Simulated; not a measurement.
**What a change does: single-point calculation on FeCo3**

System: FeCo3 (4 atoms in the cell).
Method of run 1: DFT r2SCAN, scalar-relativistic, plane waves, PAW, spin-polarised.

The structure derives from a Materials Project entry. Text and figures count atoms from 1; the logs count them from 0 in places.

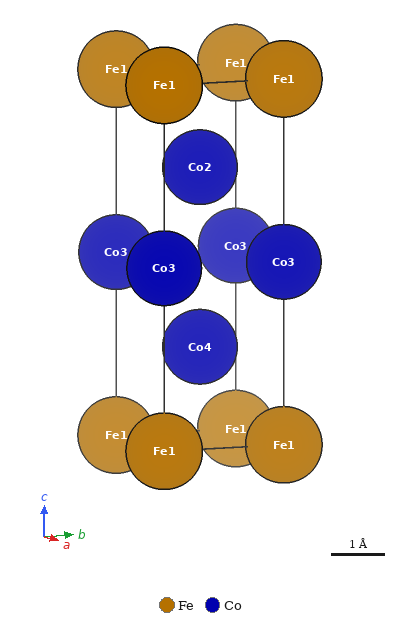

The structure as given in the input (spheres-only view of the cell of the calculation, seen slightly off an axis; atoms are numbered from 1 in the order of the input). An atom can appear more than once, as a periodic image.

Input file, run 1:
```yaml
crystal:
  lattice:
    - [2.46601, 0.0, 0.0]
    - [0.0, 2.46601, 0.0]
    - [0.0, 0.0, 7.063459]
  atoms:
    - { symbol: Fe, position: [0.0, 0.0, 0.0], spin: 3.1 }
    - { symbol: Co, position: [0.5, 0.5, 0.745404], spin: 2.09 }
    - { symbol: Co, position: [0.0, 0.0, 0.5], spin: 2.12 }
    - { symbol: Co, position: [0.5, 0.5, 0.254596], spin: 2.09 }
basis:
  ecutwfc: 200
kpoints:
  mp_grid: { grid: [16, 16, 6] }
hamiltonian:
  xc: r2scan
scf:
  occupations: { method: gaussian, width: 0.1 }
output:
  forces: true
  stress: true
  eigenvalues: true
  populations: true
magnetization:
  spin_polarized: true
```

Launched with:
```bash
dft run input.yaml --threads 1 --pin off --max-ram 2560MiB --backend cpu --events-out ev --progress --plain --runs-dir out
```

Hardware: 1 thread of Arm Neoverse V1, 24 GiB of memory available, shared host.

Output, shortened to warnings, some set-up lines, iterations and results (run 1):
```
Warning: basis.ecutwfc = 200 eV is below the records' recommended 500 eV, and the density's cutoff is lower with it unless basis.ecutrho_ratio is high enough to keep the records' density cutoff: compare with a run at a higher cutoff
Basis set: ecut = 200 eV, 273 PW (Γ), exchange–correlation on 48×48×144 points (64 copies of the dense FFT grid, shifted against one another)
Symmetry: 16 space group operations
k-points: 180 of 1536
Initial density: superposition of atomic densities (chi_scale 0.1, normalization cell)
[...]
SCF iter   1: F=—  HF=-19813.649565 eV  |F-HF|=—  |Δ(HF+E_count)|=         —  Δρ=2.49e-1 (↑2.20e-1 ↓2.49e-1)  dr2=3.86e1  dr2_τ=1.43e0  dr2_m=1.92e-1  M=8.856 μB ∫|m|=9.258 …
SCF iter   2: F=—  HF=-19791.305811 eV  |F-HF|=—  |Δ(HF+E_count)|=    2.23e1  Δρ=8.18e-2 (↑5.26e-2 ↓8.18e-2)  dr2=2.32e0  dr2_τ=6.85e-1  dr2_m=2.04e-1  M=8.813 μB ∫|m|=9.558 …
SCF iter   3: F=—  HF=-19792.135429 eV  |F-HF|=—  |Δ(HF+E_count)|=   8.30e-1  Δρ=4.83e-2 (↑2.79e-2 ↓4.83e-2)  dr2=2.62e0  dr2_τ=2.07e-2  dr2_m=8.96e-2  M=8.495 μB ∫|m|=9.360 …
SCF iter   4: F=—  HF=-19793.848183 eV  |F-HF|=—  |Δ(HF+E_count)|=    1.71e0  Δρ=4.17e-2 (↑3.08e-2 ↓4.17e-2)  dr2=2.52e0  dr2_τ=1.37e-2  dr2_m=3.49e-2  M=8.393 μB ∫|m|=9.253 …
SCF iter   5: F=—  HF=-19797.222712 eV  |F-HF|=—  |Δ(HF+E_count)|=    3.37e0  Δρ=2.38e-2 (↑2.32e-2 ↓2.38e-2)  dr2=1.16e0  dr2_τ=1.12e-2  dr2_m=5.17e-3  M=8.138 μB ∫|m|=8.987 …
[... 26 lines ...]
SCF 1 converged in 31 iterations: F = -19798.268947 eV  dr2 = 1.78e-8
SCF iter   1: F=—  HF=-19798.268947 eV  |F-HF|=—  |Δ(HF+E_count)|=         —  Δρ=6.96e-6 (↑2.15e-6 ↓6.96e-6)  dr2=1.78e-8  dr2_τ=2.13e-10  dr2_m=4.02e-9  M=7.793 μB …
SCF iter   2: F=—  HF=-19798.268947 eV  |F-HF|=—  |Δ(HF+E_count)|=   2.38e-7  Δρ=8.43e-5 (↑1.23e-5 ↓8.43e-5)  dr2=7.39e-6  dr2_τ=2.13e-8  dr2_m=5.19e-7  M=7.793 μB ∫|m|=8.577 …
SCF iter   3: F=—  HF=-19798.268946 eV  |F-HF|=—  |Δ(HF+E_count)|=   4.50e-7  Δρ=6.54e-5 (↑2.58e-5 ↓6.54e-5)  dr2=5.53e-7  dr2_τ=1.57e-8  dr2_m=8.00e-7  M=7.793 μB ∫|m|=8.577 …
SCF iter   4: F=—  HF=-19798.268947 eV  |F-HF|=—  |Δ(HF+E_count)|=   2.14e-7  Δρ=1.52e-5 (↑6.75e-6 ↓1.52e-5)  dr2=1.34e-7  dr2_τ=1.57e-9  dr2_m=9.05e-9  M=7.793 μB ∫|m|=8.577 …
this state was not tested for a lower state beside it, because the mixer in use, unlike msr1, does not test its closes by its own steps (another_mixer; see scf.mixing.algorithm and scf.lower_state_search)
SCF converged after 31 iterations
Magnetization: 7.7934 μB (37.3967 up, 29.6033 down)
Absolute magnetization: 8.5759 μB (∫|ρ↑−ρ↓|, with the PAW one-centre terms)
Spin contamination: 0.2418 ħ² per cell (⟨S²⟩ above its minimum at these occupations)
Per-site moments (μB) at R_I (Å): [(3.09261939232831, 1.0172291249999998), (1.6710361768519524, 1.014220151917746), (1.6954644500286455, 1.014220151917746), (1.671036176851952, 1.014220151917746)]
Free energy (F): -19798.268947 eV
Harris-Foulkes:  -19798.268947 eV  (|F-HF|=9.07e-9)
Internal energy: -19798.244516 eV  (E = F + TS)
E sigma→0 (E₀):  -19798.256731 eV
Entropy (-TS):   -0.024431 eV (-6.108 meV/atom)
Fermi energy:    18.105125 eV
--- Per-component energies (eV) ---
  E_band       = -1115.183018
  E_kinetic    = 1828.663568
  E_local      = -10575.873031  (includes V_loc(G=0)·N_el)
  E_nonlocal   = 1796.946708
  E_hartree    = 4462.431485
  E_xc         = -583.652082
  E_vxc        = -852.408848  (∫ρ·V_xc dr)
  E_paw        = -6159.319132  (= ΣΔE_a)
  E_vpaw       = -2291.455763  (= ΣTr[D̂ρ^β])
  E_aug_tail   = 0.036617  (compensation charges beyond the density's cutoff)
  E_vtau       = 54.053768  (kinetic-family band-sum trace: ∫τ·v_τ [+ j·A + Jᵃ·Aᵃ] dr)
  E_ewald      = -10566.303556
  E_core_change = -1.175094  (= ΣΔE_core)
  E_smearing   = -0.024431  (= −TS)
  E_closure    = -0.000000  (closes the sum)
  Σ components = -19798.268947   (vs F -19798.268947, Δ=0.00e0)
--- Forces (eV/Å), atoms counted from 1 ---
  atom   1  Fe    -0.00000000    -0.00000000     0.00000000
  atom   2  Co     0.00000000     0.00000000    -0.93088213
  atom   3  Co    -0.00000000     0.00000000     0.00000000
  atom   4  Co     0.00000000     0.00000000     0.93088213
  max |Σ_I F_I| component: 2.76e-30 eV/Å
--- Stress (GPa, compression-positive) ---
      -50.585321       0.000000       0.000000
        0.000000     -50.585321       0.000000
        0.000000       0.000000     -47.308706
  P = ⅓ Tr σ = -49.4931 GPa (-494.931 kbar)
--- Löwdin populations: 4 sites ---
  site symbol       q [e]    m [muB]
     0     Fe     15.6560     3.0107
     1     Co     16.9343     1.6264
     2     Co     16.8919     1.6469
     3     Co     16.9343     1.6264
  spilling = 0.008708 (of n_electrons = 67.000000)
```

For run 2 the input was changed thus:
```diff
-  ecutwfc: 200
+  ecutwfc: 460
```

What does this change do to the results?

The free energy of run 2 is 20560.1 meV per atom lower, which measures how much it depends on this numerical setting. The net moment of the cell goes from 7.79 to 8.11 μB. The pressure goes from −49.49 to 6.64 GPa. The largest force goes from 0.931 to 0.435 eV/Å. More plane waves can only lower the energy of a fixed Hamiltonian, so the higher cutoff gives the lower value. The lower cutoff gives the lower pressure, as an incomplete plane-wave basis does (Pulay stress). The plane waves at Γ go from 273 to 965. On the same kind of shared host run 2 took about 1.5 times as long.

Output, shortened to warnings, some set-up lines, iterations and results (run 2):
```
Warning: basis.ecutwfc = 460 eV is below the records' recommended 500 eV, and the density's cutoff is lower with it unless basis.ecutrho_ratio is high enough to keep the records' density cutoff: compare with a run at a higher cutoff
Basis set: ecut = 460 eV, 965 PW (Γ), exchange–correlation on 72×72×200 points (64 copies of the dense FFT grid, shifted against one another)
Symmetry: 16 space group operations
k-points: 180 of 1536
Initial density: superposition of atomic densities (chi_scale 0.1, normalization cell)
[...]
SCF iter   1: F=—  HF=-19878.591319 eV  |F-HF|=—  |Δ(HF+E_count)|=         —  Δρ=9.80e-2 (↑2.82e-2 ↓9.80e-2)  dr2=3.97e0  dr2_τ=3.18e-2  dr2_m=5.69e-1  M=8.698 μB ∫|m|=9.082 …
SCF iter   2: F=—  HF=-19877.970365 eV  |F-HF|=—  |Δ(HF+E_count)|=   6.21e-1  Δρ=2.75e-2 (↑9.81e-3 ↓2.75e-2)  dr2=3.62e-1  dr2_τ=3.00e-2  dr2_m=5.48e-2  M=8.520 μB ∫|m|=9.347 …
SCF iter   3: F=—  HF=-19879.010649 eV  |F-HF|=—  |Δ(HF+E_count)|=    1.04e0  Δρ=1.10e-2 (↑8.34e-3 ↓1.10e-2)  dr2=4.68e-2  dr2_τ=1.97e-3  dr2_m=2.15e-3  M=8.388 μB ∫|m|=9.414 …
SCF iter   4: F=—  HF=-19879.367403 eV  |F-HF|=—  |Δ(HF+E_count)|=         —  Δρ=2.57e-2 (↑8.73e-3 ↓2.57e-2)  dr2=2.21e-1  dr2_τ=1.34e-3  dr2_m=6.03e-2  M=8.656 μB ∫|m|=9.651 …
SCF iter   5: F=—  HF=-19880.512099 eV  |F-HF|=—  |Δ(HF+E_count)|=    1.14e0  Δρ=5.37e-2 (↑2.38e-2 ↓5.37e-2)  dr2=1.32e0  dr2_τ=4.15e-3  dr2_m=1.22e-1  M=8.200 μB ∫|m|=9.258 …
[... 24 lines ...]
SCF iter  30: F=—  HF=-19880.509443 eV  |F-HF|=—  |Δ(HF+E_count)|=   9.44e-7  Δρ=2.48e-5 (↑1.81e-5 ↓2.48e-5)  dr2=4.90e-7  dr2_τ=4.46e-9  dr2_m=5.99e-9  M=8.115 μB ∫|m|=9.102 …
SCF iter  31: F=—  HF=-19880.509443 eV  |F-HF|=—  |Δ(HF+E_count)|=   3.65e-7  Δρ=1.01e-5 (↑7.65e-6 ↓1.01e-5)  dr2=6.50e-8  dr2_τ=7.56e-10  dr2_m=1.86e-9  M=8.115 μB …
SCF iter  32: F=—  HF=-19880.509443 eV  |F-HF|=—  |Δ(HF+E_count)|=   2.31e-8  Δρ=1.39e-5 (↑6.93e-6 ↓1.39e-5)  dr2=1.84e-7  dr2_τ=1.16e-9  dr2_m=7.00e-9  M=8.115 μB ∫|m|=9.102 …
SCF iter  33: F=-19880.509443 eV  HF=-19880.509443 eV  |F-HF|=1.22e-8  |Δ(HF+E_count)|=   3.88e-8  Δρ=5.02e-6 (↑2.09e-6 ↓5.02e-6)  dr2=2.15e-8  dr2_τ=1.44e-10  dr2_m=1.24e-9  …
SCF 1 converged in 33 iterations: F = -19880.509443 eV  dr2 = 2.15e-8
this state was not tested for a lower state beside it, because the mixer in use, unlike msr1, does not test its closes by its own steps (another_mixer; see scf.mixing.algorithm and scf.lower_state_search)
SCF converged after 33 iterations
Magnetization: 8.1147 μB (37.5573 up, 29.4427 down)
Absolute magnetization: 9.1062 μB (∫|ρ↑−ρ↓|, with the PAW one-centre terms)
Spin contamination: 0.2544 ħ² per cell (⟨S²⟩ above its minimum at these occupations)
Per-site moments (μB) at R_I (Å): [(2.81488701409957, 1.0172291249999998), (1.9025725644405598, 1.014220151917746), (1.931625129296685, 1.014220151917746), (1.9025725644405602, 1.014220151917746)]
Free energy (F): -19880.509443 eV
Harris-Foulkes:  -19880.509443 eV  (|F-HF|=1.22e-8)
Internal energy: -19880.495512 eV  (E = F + TS)
E sigma→0 (E₀):  -19880.502477 eV
Entropy (-TS):   -0.013931 eV (-3.483 meV/atom)
Fermi energy:    19.416654 eV
--- Per-component energies (eV) ---
  E_band       = -1007.614298
  E_kinetic    = 1714.395455
  E_local      = -10494.911663  (includes V_loc(G=0)·N_el)
  E_nonlocal   = 1591.338930
  E_hartree    = 4414.161774
  E_xc         = -587.227461
  E_vxc        = -859.535492  (∫ρ·V_xc dr)
  E_paw        = -5950.774273  (= ΣΔE_a)
  E_vpaw       = -1843.599100  (= ΣTr[D̂ρ^β])
  E_aug_tail   = 0.000376  (compensation charges beyond the density's cutoff)
  E_vtau       = 56.370160  (kinetic-family band-sum trace: ∫τ·v_τ [+ j·A + Jᵃ·Aᵃ] dr)
  E_ewald      = -10566.303556
  E_core_change = -1.175094  (= ΣΔE_core)
  E_smearing   = -0.013931  (= −TS)
  E_closure    = -0.000000  (closes the sum)
  Σ components = -19880.509443   (vs F -19880.509443, Δ=0.00e0)
--- Forces (eV/Å), atoms counted from 1 ---
  atom   1  Fe    -0.00000000    -0.00000000     0.00000000
  atom   2  Co     0.00000000     0.00000000    -0.43541826
  atom   3  Co    -0.00000000     0.00000000     0.00000000
  atom   4  Co     0.00000000     0.00000000     0.43541826
  max |Σ_I F_I| component: 1.97e-30 eV/Å
--- Stress (GPa, compression-positive) ---
        6.210355       0.000000       0.000000
        0.000000       6.210355       0.000000
        0.000000       0.000000       7.513638
  P = ⅓ Tr σ = 6.6448 GPa (66.448 kbar)
--- Löwdin populations: 4 sites ---
  site symbol       q [e]    m [muB]
     0     Fe     15.7527     2.8546
     1     Co     16.7549     1.8810
     2     Co     16.7593     1.9005
     3     Co     16.7549     1.8810
  spilling = 0.014600 (of n_electrons = 67.000000)
```

The two runs side by side:

| quantity | run 1 | run 2 |
| --- | --- | --- |
| outcome | converged | converged |
| free energy per atom (eV) | −4949.5672 | −4970.1274 |
| energy per atom, smearing taken to zero (eV) | −4949.5642 | −4970.1256 |
| gap on the mesh (eV) | 0.00 | 0.00 |
| net moment of the cell (μB) | 7.79 | 8.11 |
| absolute moment of the cell (μB) | 8.58 | 9.11 |
| pressure (GPa) | −49.49 | 6.64 |
| largest force (eV/Å) | 0.931 | 0.435 |
| irreducible k-points | 180 | 180 |
| plane waves at Γ | 273 | 965 |
| wall time (shared host) | 3.6 min | 5.4 min |

For both runs: The electronic state found may not be the lowest one. For run 1: Warnings: the cutoff is below the recommended one; the search outside the symmetry group is no proof of a minimum; no lower state was ruled out. For run 2: Warnings: the cutoff is below the recommended one; no lower state was ruled out.
